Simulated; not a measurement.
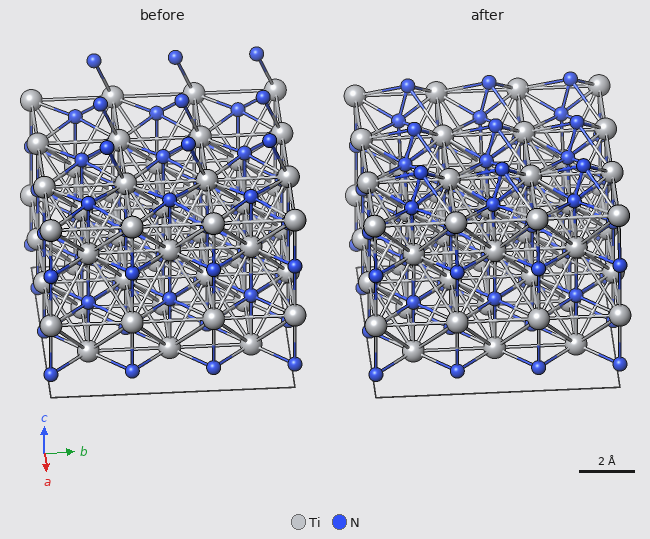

The structure of a slab of composition Ti$_{4}$N$_{5}$ (cut from the Fm-3m phase) before (left) and after (right) a constrained relaxation, at one scale.

Style: ball-and-stick. Shown: the 3 × 3 repeat of the cell, outlined in the plane, without the vacuum, from a free direction.

Case: N put at a bridge N-Ti site. The slab is the (1 0 0) face of TiN with N on it. 4 atoms are held fixed.

Level of theory: DFT PBEsol, scalar-relativistic, plane waves, PAW. (plane-wave cutoff 420 eV; k-point mesh 10 × 10 × 1; occupations gaussian; smearing width 0.1 eV; no spin polarisation; dipole correction; atoms relaxed in a fixed cell; force threshold 0.03 eV/Å; at most 70 steps)

> Summarise the run.

The largest move is that of an N atom, 1.00 Å at 39° to the normal (−c side). Largest moves by element: N 1.00 Å, Ti 0.24 Å. The cell doesn't change. Among the contacts that change: N–N 2.171 → 1.366 Å, N–Ti 3.126 → 2.404 Å, N–Ti 2.314 → 1.922 Å, Ti–Ti 2.897 → 3.156 Å. New near contacts form, among them: N–N (2.17 → 1.37 Å). Bond angles that change, for instance: Ti–N–Ti 85.6° → 99.0°, Ti–N–Ti 85.6° → 95.6°, Ti–N–Ti 85.6° → 92.2°. The energy falls by 3.857 eV per cell of the calculation in 9 geometry steps. The largest force component left free by the constraints goes from 4.4 to 0.0087 eV/Å.

Limits of the set-up: the cell has an odd number of electrons but was run without spin polarisation; the periodic images lie only 3.0 Å apart, so the values are limited by the cell's size.

The PBEsol relaxation behind this (9 atoms in its input) needed 3 min of wall time on 2 threads of Arm Neoverse V2, with a peak memory of 0.58 GiB. Launch command: `dft run input.yaml --threads 2 --pin off --max-ram 5120MiB --backend cpu --events-out ev --progress --plain --runs-dir out`. The host was shared, and the program was a development build.
